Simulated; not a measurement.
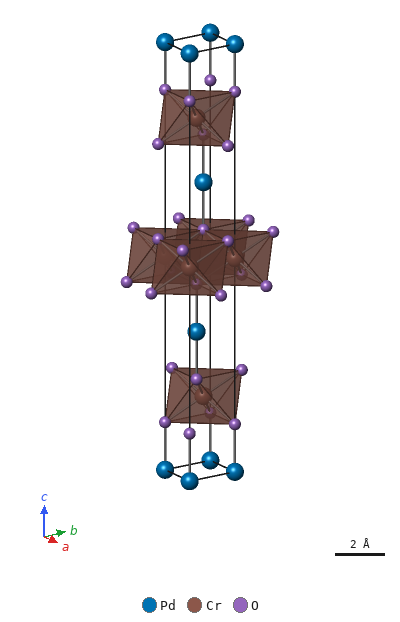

Figure 1. The structure of run 1 (polyhedral view of the cell 3 times as large as that of the calculation, set on its symmetry axes, seen slightly off an axis; polyhedra are completed across the faces of the cell). An atom can appear more than once, as a periodic image.

**Two runs on CrPdO2**

System: CrPdO2 (4 atoms in the cell).
Method of run 1: Kohn-Sham DFT of a periodic cell, BLYP, built-in PAW, spin-polarised.

The structure derives from a Materials Project entry. Text and figures count atoms from 1; the logs count them from 0 in places.

Input, run 1:
```yaml
crystal:
  lattice:
    - [1.4720562901, 0.8498920953, 6.0193976397]
    - [-1.4720562901, 0.8498920953, 6.0193976397]
    - [0.0, -1.6997841907, 6.0193976397]
  atoms:
    - { symbol: Pd, position: [0.0, 0.0, 0.0] }
    - { symbol: Cr, position: [0.5, 0.5, 0.5], spin: 3.0 }
    - { symbol: O, position: [0.11132591, 0.11132591, 0.11132591] }
    - { symbol: O, position: [0.88867409, 0.88867409, 0.88867409] }
hamiltonian:
  xc: blyp
  pseudopotentials: { kind: paw }
magnetization:
  spin_polarized: true
kpoints:
  mp_grid: { grid: [10, 10, 10] }
scf:
  occupations: { method: fermi_dirac, width: 0.05 }
output:
  forces: true
  stress: true
relax:
  f_tol: 0.01
  max_steps: 40
  cell: { stress_tol: 0.05 }
```

Launched with:
```bash
dft run input.yaml --threads 2 --pin off --max-ram 5632MiB --backend cpu --events-out ev --progress --plain --runs-dir out
```

Hardware: 2 threads of Intel Xeon (Granite Rapids), 16 GiB of memory available, shared host.

Output, shortened to warnings, some set-up lines, iterations and results (run 1):
```
Basis set: ecut = 420 eV, 885 PW (Γ), FFT grids on a1−a3, a2−a3, a3, exchange–correlation on 40×40×90 points (8 copies of the dense FFT grid, shifted against one another)
Symmetry: 12 space group operations
k-points: 116 of 1000
Initial density: superposition of atomic densities (chi_scale 0.1, normalization cell, long waves kept (reshape's long-wave potential 0.23 eV rms))
[...]
SCF iter   1: F=—  HF=-11513.026391 eV  |F-HF|=—  |Δ(HF+E_count)|=         —  Δρ=7.38e-2 (↑7.38e-2 ↓5.85e-2)  dr2=8.05e0  dr2_m=2.87e-1  M=2.725 μB ∫|m|=2.893 μB  β_m=0.30  …
SCF iter   2: F=—  HF=-11512.099028 eV  |F-HF|=—  |Δ(HF+E_count)|=   9.27e-1  Δρ=4.09e-2 (↑4.09e-2 ↓3.44e-2)  dr2=1.42e0  dr2_m=1.77e-1  M=2.808 μB ∫|m|=2.962 μB  β_m=0.43  …
SCF iter   3: F=—  HF=-11511.847088 eV  |F-HF|=—  |Δ(HF+E_count)|=   2.52e-1  Δρ=1.61e-2 (↑1.61e-2 ↓1.52e-2)  dr2=1.92e-1  dr2_m=3.30e-2  M=2.813 μB ∫|m|=2.948 μB  β_m=0.58  …
SCF iter   4: F=—  HF=-11511.828343 eV  |F-HF|=—  |Δ(HF+E_count)|=         —  Δρ=4.63e-3 (↑4.63e-3 ↓2.91e-3)  dr2=1.73e-2  dr2_m=6.61e-4  M=2.799 μB ∫|m|=2.915 μB  β_m=0.58  …
SCF iter   5: F=—  HF=-11511.830535 eV  |F-HF|=—  |Δ(HF+E_count)|=   2.19e-3  Δρ=1.58e-3 (↑1.58e-3 ↓1.58e-3)  dr2=3.07e-3  dr2_m=1.89e-4  M=2.809 μB ∫|m|=2.926 μB  β_m=0.64  …
[... 80 lines ...]
SCF iter   7: F=—  HF=-11511.927113 eV  |F-HF|=—  |Δ(HF+E_count)|=  1.75e-10  Δρ=1.44e-7 (↑1.44e-7 ↓7.66e-8)  dr2=9.41e-12  dr2_m=1.79e-12  M=2.815 μB ∫|m|=2.950 μB  β_m=0.55 …
SCF iter   8: F=—  HF=-11511.927113 eV  |F-HF|=—  |Δ(HF+E_count)|=  5.28e-11  Δρ=3.96e-8 (↑3.96e-8 ↓3.57e-8)  dr2=2.62e-12  dr2_m=8.26e-14  M=2.815 μB ∫|m|=2.950 μB  β_m=0.66 …
SCF iter   9: F=-11511.927113 eV  HF=-11511.927113 eV  |F-HF|=1.46e-11  |Δ(HF+E_count)|=  1.64e-11  Δρ=8.50e-8 (↑8.50e-8 ↓4.80e-8)  dr2=1.35e-11  dr2_m=2.55e-13  M=2.815 μB …
SCF 8 converged in 9 iterations: F = -11511.927113 eV  dr2 = 1.35e-11
relax step   8: F+E_penalty+E_count = -11511.92711332 eV  Δ(F+E_penalty+E_count) = -9.598e-4 eV  max|allowed force component| = 2.255e-4 eV/Å  Δτ_max = 0.0000 Å  P = +0.012 …
basis re-selected at this cell: Δ(F+E_penalty+E_count) = -9.598e-4 eV, ΔP = +0.011 GPa vs the last step (what re-selecting the basis moved, of the pressure what is left beyond the Pulay correction that the steps carried, after the strain that the cell walked since its last selection, with what the …
SCF converged after 9 iterations
Magnetization: 2.8146 μB (23.4073 up, 20.5927 down)
Absolute magnetization: 2.9513 μB (∫|ρ↑−ρ↓|, with the PAW one-centre terms)
Spin contamination: 0.1302 ħ² per cell (⟨S²⟩ above its minimum at these occupations)
Per-site moments (μB) at R_I (Å): [(-0.026252845940125277, 0.8496610725086914), (2.358189844081949, 0.8269792292879051), (0.008543237528084061, 0.8269792292879062), (0.008543237528083935, 0.8269792292879051)]
Free energy (F): -11511.927113 eV
Harris-Foulkes:  -11511.927113 eV  (|F-HF|=1.46e-11)
Internal energy: -11511.917218 eV  (E = F + TS)
E sigma→0 (E₀):  -11511.922166 eV
Entropy (-TS):   -0.009895 eV (-2.474 meV/atom)
Fermi energy:    12.820087 eV
--- Per-component energies (eV) ---
  E_band       = -456.445463
  E_kinetic    = 1201.433139
  E_local      = -4370.340867  (includes V_loc(G=0)·N_el)
  E_nonlocal   = 394.783944
  E_hartree    = 1760.247677
  E_xc         = -447.112263
  E_vxc        = -565.181458  (∫ρ·V_xc dr)
  E_paw        = -5294.363013  (= ΣΔE_a)
  E_vpaw       = -637.641044  (= ΣTr[D̂ρ^β])
  E_aug_tail   = 0.005405  (compensation charges beyond the density's cutoff)
  E_ewald      = -4756.678368
  E_core_change = 0.107127  (= ΣΔE_core)
  E_smearing   = -0.009895  (= −TS)
  E_closure    = 0.000000  (closes the sum)
  Σ components = -11511.927113   (vs F -11511.927113, Δ=0.00e0)
--- Forces (eV/Å), atoms counted from 1 ---
  atom   1  Pd     0.00000000     0.00000000    -0.00000000
  atom   2  Cr     0.00000000    -0.00000000     0.00000000
  atom   3  O      0.00000000    -0.00000000     0.00022551
  atom   4  O     -0.00000000     0.00000000    -0.00022551
  max |Σ_I F_I| component: 2.71e-20 eV/Å
--- Stress (GPa, compression-positive) ---
        0.016360       0.000000      -0.000000
        0.000000       0.016360       0.000000
       -0.000000       0.000000       0.002232
  P = ⅓ Tr σ = 0.0117 GPa (0.117 kbar)
--- Relaxed structure (6 steps of the walk, 6 accepted, 2 SCFs on fresh bases) ---
[...]
```

Run 2 used a changed input.

The two runs side by side:

| quantity | run 1 | run 2 |
| --- | --- | --- |
| outcome | converged | converged |
| free energy per atom (eV) | −2877.9818 | −2874.2985 |
| energy per atom, smearing taken to zero (eV) | −2877.9805 | −2874.2973 |
| net moment of the cell (μB) | 2.81 | 2.82 |
| absolute moment of the cell (μB) | 2.95 | 3.01 |
| pressure (GPa) | 0.01 | 0.02 |
| volume per atom (Å³) | 12.02 | 11.80 |
| largest force (eV/Å) | 0.000 | 0.002 |
| SCF iterations | 74 | 62 |
| irreducible k-points | 116 | 116 |
| wall time (shared host) | 35 s | 30 s |

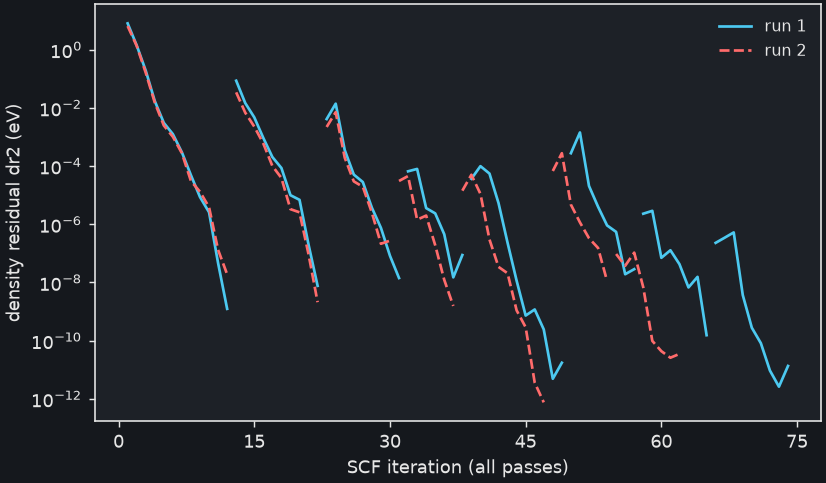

Figure 2. Convergence of the two runs: density residual dr2 against the SCF iteration. A break in a curve parts two SCF passes. Run 1 takes 74 iterations in all, and run 2 takes 62.

Which change of the input explains these differences?

The change (lines with − go, lines with + come):
```diff
-  xc: blyp
+  xc: revpbe
```

The total energies belong to different methods, so their difference says nothing on which is more stable or more accurate. The volume per atom goes from 12.02 to 11.80 Å³. The functional changes from BLYP to revPBE. The SCF takes 62 iterations over all geometry steps against 74.

Output, shortened to warnings, some set-up lines, iterations and results (run 2):
```
Basis set: ecut = 420 eV, 885 PW (Γ), FFT grids on a1−a3, a2−a3, a3, exchange–correlation on 40×40×90 points (8 copies of the dense FFT grid, shifted against one another)
Symmetry: 12 space group operations
k-points: 116 of 1000
Initial density: superposition of atomic densities (chi_scale 0.1, normalization cell, long waves kept (reshape's long-wave potential 0.23 eV rms))
[...]
SCF iter   1: F=—  HF=-11498.113941 eV  |F-HF|=—  |Δ(HF+E_count)|=         —  Δρ=6.98e-2 (↑6.98e-2 ↓5.50e-2)  dr2=6.50e0  dr2_m=2.94e-1  M=2.751 μB ∫|m|=2.986 μB  β_m=0.30  …
SCF iter   2: F=—  HF=-11497.365270 eV  |F-HF|=—  |Δ(HF+E_count)|=   7.49e-1  Δρ=4.02e-2 (↑4.02e-2 ↓3.47e-2)  dr2=1.36e0  dr2_m=1.71e-1  M=2.823 μB ∫|m|=3.014 μB  β_m=0.45  …
SCF iter   3: F=—  HF=-11497.145414 eV  |F-HF|=—  |Δ(HF+E_count)|=   2.20e-1  Δρ=1.43e-2 (↑1.43e-2 ↓1.39e-2)  dr2=1.62e-1  dr2_m=2.63e-2  M=2.818 μB ∫|m|=3.001 μB  β_m=0.59  …
SCF iter   4: F=—  HF=-11497.143944 eV  |F-HF|=—  |Δ(HF+E_count)|=         —  Δρ=4.46e-3 (↑4.46e-3 ↓2.74e-3)  dr2=1.52e-2  dr2_m=6.67e-4  M=2.802 μB ∫|m|=2.967 μB  β_m=0.59  …
SCF iter   5: F=—  HF=-11497.145948 eV  |F-HF|=—  |Δ(HF+E_count)|=   2.00e-3  Δρ=1.53e-3 (↑1.53e-3 ↓1.50e-3)  dr2=2.49e-3  dr2_m=1.61e-4  M=2.812 μB ∫|m|=2.978 μB  β_m=0.65  …
[... 66 lines ...]
SCF iter   6: F=—  HF=-11497.193956 eV  |F-HF|=—  |Δ(HF+E_count)|=   6.62e-8  Δρ=1.82e-7 (↑1.31e-7 ↓1.82e-7)  dr2=4.35e-11  dr2_m=1.88e-12  M=2.817 μB ∫|m|=3.011 μB  β_m=0.84 …
SCF iter   7: F=—  HF=-11497.193956 eV  |F-HF|=—  |Δ(HF+E_count)|=  7.64e-11  Δρ=1.65e-7 (↑1.65e-7 ↓1.10e-7)  dr2=2.59e-11  dr2_m=8.21e-13  M=2.817 μB ∫|m|=3.011 μB  β_m=0.65 …
SCF iter   8: F=-11497.193956 eV  HF=-11497.193956 eV  |F-HF|=3.27e-11  |Δ(HF+E_count)|=  1.82e-12  Δρ=1.46e-7 (↑1.46e-7 ↓8.61e-8)  dr2=3.51e-11  dr2_m=7.68e-13  M=2.817 μB …
SCF 7 converged in 8 iterations: F = -11497.193956 eV  dr2 = 3.51e-11
relax step   7: F+E_penalty+E_count = -11497.19395618 eV  Δ(F+E_penalty+E_count) = -3.149e-4 eV  max|allowed force component| = 1.500e-3 eV/Å  Δτ_max = 0.0000 Å  P = +0.020 …
basis re-selected at this cell: Δ(F+E_penalty+E_count) = -3.149e-4 eV, ΔP = +0.004 GPa vs the last step (what re-selecting the basis moved, of the pressure what is left beyond the Pulay correction that the steps carried, after the strain that the cell walked since its last selection, with what the …
SCF converged after 8 iterations
Magnetization: 2.8168 μB (23.4084 up, 20.5916 down)
Absolute magnetization: 3.0136 μB (∫|ρ↑−ρ↓|, with the PAW one-centre terms)
Spin contamination: 0.1367 ħ² per cell (⟨S²⟩ above its minimum at these occupations)
Per-site moments (μB) at R_I (Å): [(-0.025685913709211586, 0.8424191129340718), (2.3599775697058933, 0.8228647303204332), (-0.010163970853359168, 0.8228647303204344), (-0.010163970853359294, 0.8228647303204332)]
Free energy (F): -11497.193956 eV
Harris-Foulkes:  -11497.193956 eV  (|F-HF|=3.27e-11)
Internal energy: -11497.184591 eV  (E = F + TS)
E sigma→0 (E₀):  -11497.189274 eV
Entropy (-TS):   -0.009365 eV (-2.341 meV/atom)
Fermi energy:    12.944754 eV
--- Per-component energies (eV) ---
  E_band       = -456.278997
  E_kinetic    = 1201.969645
  E_local      = -4316.947446  (includes V_loc(G=0)·N_el)
  E_nonlocal   = 392.726765
  E_hartree    = 1739.314340
  E_xc         = -453.651222
  E_vxc        = -574.030732  (∫ρ·V_xc dr)
  E_paw        = -5273.013407  (= ΣΔE_a)
  E_vpaw       = -638.631473  (= ΣTr[D̂ρ^β])
  E_aug_tail   = 0.005449  (compensation charges beyond the density's cutoff)
  E_ewald      = -4787.443182
  E_core_change = -0.145533  (= ΣΔE_core)
  E_smearing   = -0.009365  (= −TS)
  E_closure    = -0.000000  (closes the sum)
  Σ components = -11497.193956   (vs F -11497.193956, Δ=0.00e0)
--- Forces (eV/Å), atoms counted from 1 ---
  atom   1  Pd    -0.00000000     0.00000000     0.00000000
  atom   2  Cr     0.00000000     0.00000000    -0.00000000
  atom   3  O      0.00000000     0.00000000    -0.00150015
  atom   4  O      0.00000000    -0.00000000     0.00150015
  max |Σ_I F_I| component: 2.05e-30 eV/Å
--- Stress (GPa, compression-positive) ---
        0.031920       0.000000       0.000000
        0.000000       0.031920       0.000000
        0.000000       0.000000      -0.004385
  P = ⅓ Tr σ = 0.0198 GPa (0.198 kbar)
--- Relaxed structure (5 steps of the walk, 5 accepted, 2 SCFs on fresh bases) ---
[...]
```

For both runs: Points of doubt noted for this run: forces on files of another functional.
